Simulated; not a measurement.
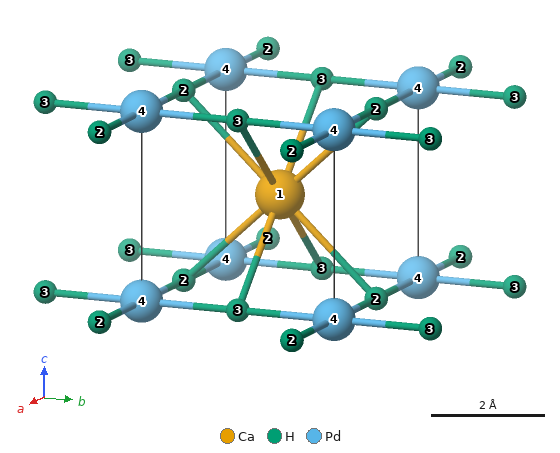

Reference structure: a symmetric starting cell of CaH$_{2}$Pd. The picture is a ball-and-stick view of the cell of the calculation, seen slightly off an axis.

These are results of an electronic-structure code, DFT PBE, scalar-relativistic, plane waves, PAW, not measurements. Settings: plane-wave cutoff 420 eV; k-point mesh 12 × 12 × 12; occupations gaussian; smearing width 0.1 eV; no spin polarisation.

The variant: The cell is strained by +6.3 % along c and −2.7 % across it (volume +0.7 %), the atoms keeping their fractional coordinates. No relaxation follows. The starting cell wasn't computed here and needn't be at equilibrium, so pressure and forces aren't due to the change alone.

Input file:
```yaml
crystal:
  lattice:
    - [3.6301437007, 0.0, 0.0]
    - [0.0, 3.6301437007, 0.0]
    - [0.0, 0.0, 3.670093812]
  atoms:
    - { symbol: Ca, position: [0.5, 0.5, 0.5] }
    - { symbol: H, position: [0.5, 0.0, 0.0] }
    - { symbol: H, position: [0.0, 0.5, 0.0] }
    - { symbol: Pd, position: [0.0, 0.0, 0.0] }
basis:
  ecutwfc: 420
kpoints:
  mp_grid: { grid: [12, 12, 12] }
hamiltonian:
  xc: pbe
scf:
  occupations: { method: gaussian, width: 0.1 }
output:
  forces: true
  stress: true
  eigenvalues: true
  write_density: true
  write_potential: true
  elf: true
  volumetric_format: npy
```

Command:
```bash
dft run input.yaml --threads 1 --pin off --max-ram 1331MiB --backend cpu --events-out ev --progress --plain --runs-dir out
```

What is the effect?

The pressure is 2.6 GPa (not all of it need come from the change, since the unchanged cell can be under pressure at this level too). The principal stresses (compression positive) are −0.4 GPa along c and 4.0 GPa across it. All forces vanish by symmetry. Near-neighbour distances before and after: H–Pd 1.865 → 1.815 Å, Ca–H 2.541 → 2.581 Å. The space group stays P4/mmm (No. 123).

The changed structure in the same view:

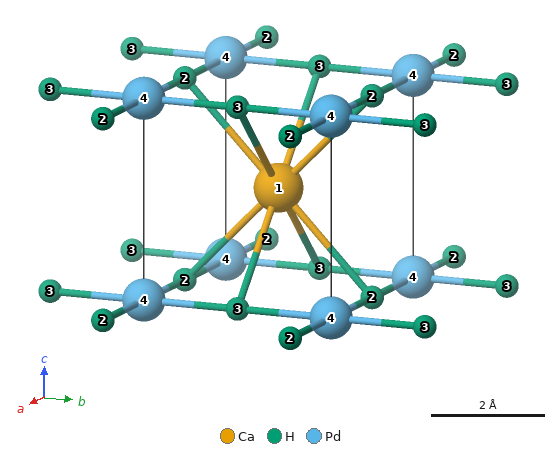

Timing: the PBE single point behind this (4 atoms in its input) needed 23 s of wall time on one thread (processor not recorded). The program was a development build.
